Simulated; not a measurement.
System: TiO₂, space group I4_1/amd (No. 141).

The given structure:
```xyz
12
Lattice="-3.7992 0.0000 0.0000 0.0000 -3.7992 0.0000 0.0000 0.0000 9.6969" Properties=species:S:1:pos:R:3 pbc="T T T"
Ti    0.0000   -3.7992    6.0606
Ti   -1.8996   -1.8996    1.2121
Ti   -1.8996    0.0000    3.6363
Ti    0.0000   -1.8996    8.4848
O     0.0000    0.0000    8.0630
O    -1.8996   -1.8996    3.2146
O    -1.8996    0.0000    5.6388
O     0.0000   -1.8996    0.7904
O    -1.8996    0.0000    1.6339
O     0.0000   -1.8996    6.4823
O     0.0000    0.0000    4.0581
O    -1.8996   -1.8996    8.9065
```

How it was computed, with an electronic-structure code: rigid slide of a crystal across a plane by tilting cell vector c, one fault a cell, unrelaxed, by plane-wave density functional theory with PAW datasets, free energies less that of the undisturbed cell; scalar-relativistic. Level: PBE, no spin polarisation.

wave cutoff 420 eV; k mesh 7×7×3; occupations Gaussian; smearing width 0.05 eV; k shift (0, 0, 0) (mesh steps); start relaxed; height of the cut 0 (fraction of cell vector c); slip vector (0, 1) (multiples of cell vectors a and b).

The points at slip 0.6, 0.7, 0.8 and 0.9 follow from computed ones by symmetry.

Describe the result: the fault energy against slip. The slip takes the values 0.0, 0.1, 0.2, 0.3, 0.4, 0.5, 0.6, 0.7, 0.8, 0.9.

The highest fault energy among the points, a lower bound to the barrier to rigid slip along this vector, is 1780 mJ/m² at slip 0.5; no local minimum, hence no metastable fault, shows among the points. The spacing at cut is 1.58 Å.

```csv
slip (fraction of the slip vector),fault energy (mJ/m²)
0.0,0.0
0.1,82.3
0.2,397.4
0.3,958.3
0.4,1532.1
0.5,1777.6
0.6,1532.1
0.7,958.3
0.8,397.4
0.9,82.3
```

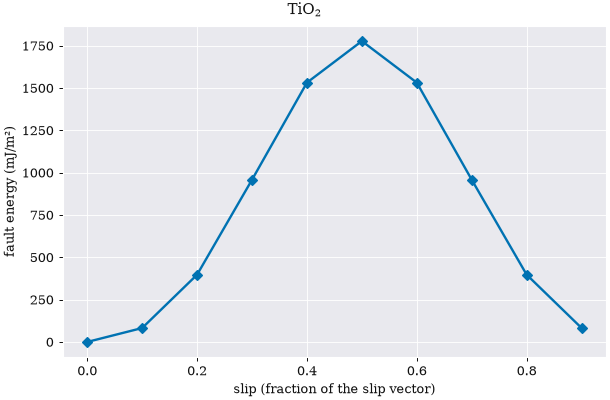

Caveats: odd k mesh can miss points on the zone edge.

Run times: 6 of the runs behind this (PBE single point; inputs of 12 atoms) took 4.7 to 15 s of wall time each (median 12 s), on 2 threads of Arm Neoverse V2. Launch command: `dft run input.yaml --threads 2 --pin off --max-ram 5120MiB --backend cpu --events-out ev --progress --plain --runs-dir out`. The hosts were shared with other jobs. The program was a development build.
